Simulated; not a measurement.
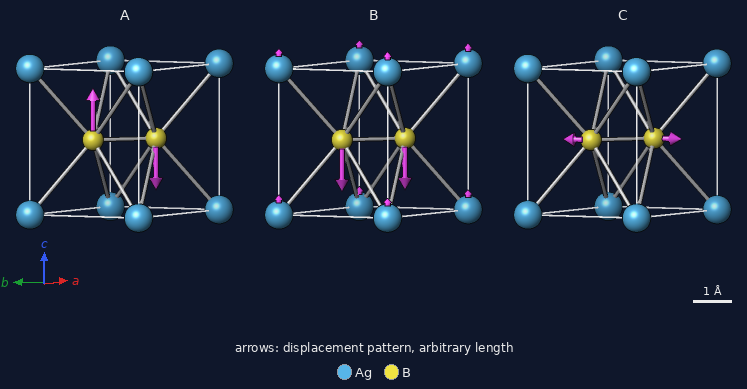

Modes of crystalline AgB$_{2}$ at 0.98 times its rest volume, space group P6/mmm (No. 191), at the zone centre (one member of each degenerate set). The pink arrows give the relative displacements of the atoms. The picture is a ball-and-stick view of the cell of the calculation, seen from a free direction.

These are results of DFT PBEsol, scalar-relativistic, plane waves, PAW, not measurements.

The frequencies depend somewhat on the k-mesh and the smearing.

> Give the symmetry species and the selection rules of each.

A is B₁g, silent by symmetry (neither infrared- nor Raman-active) (529 cm⁻¹). B is A₂u, infrared-active by symmetry (326 cm⁻¹). C is E₂g, Raman-active by symmetry (586 cm⁻¹). The crystal has a centre of inversion, so no mode is both. In a metal the free carriers screen the infrared response.

Time and hardware: the PBEsol phonon run behind this took 2.4 min of wall time on one thread of Arm Neoverse V1, with a peak memory of 1 GiB. The host was shared with other jobs. The program was a development build.
